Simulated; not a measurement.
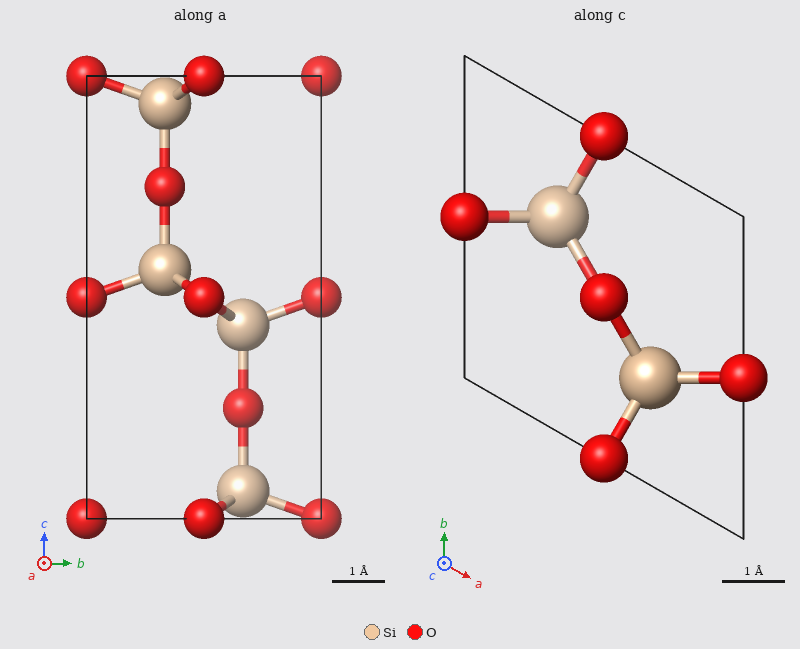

The image is a ball-and-stick drawing of a crystal, viewed along the a axis and along the c axis. One conventional unit cell is framed, with atoms on its boundary repeated.

SiO2, space group P6_3/mmc (No. 194), a = 5.22 Å, b = 5.22 Å, c = 8.52 Å, α = 90.00°, β = 90.00°, γ = 120.00°.

Setup: DFT PBE, scalar-relativistic, plane waves, PAW; a basis cut at 420 eV, a 6×6×4 k-point grid, Gaussian smearing of 0.02 eV, no spin polarisation.

Does it come out as a metal, or with a gap?

Answer. An insulator at this level, with a gap of 5.48 eV on the k-mesh (the true edges may lie between mesh points, so the gap can be somewhat smaller).

Origin of the cell: a structure based on an entry of the Crystallography Open Database. The cell was then strained or its atoms displaced on purpose. It was relaxed at fixed volume with DFT PBE, scalar-relativistic, plane waves, PAW.

At this level of theory the cell isn't at rest (compressed, at 5 GPa), so its distances can differ from those at equilibrium, the more so the softer the solid.

Time and hardware: the PBE fixed-volume relaxation behind this (12 atoms in its input) needed 14 s of wall time on 2 threads of Arm Neoverse V1. The command was `dft run input.yaml --threads 2 --pin off --max-ram 5120MiB --backend cpu --events-out ev --progress --plain --runs-dir out`. The host was shared, so the time is rough. The program was a development build.
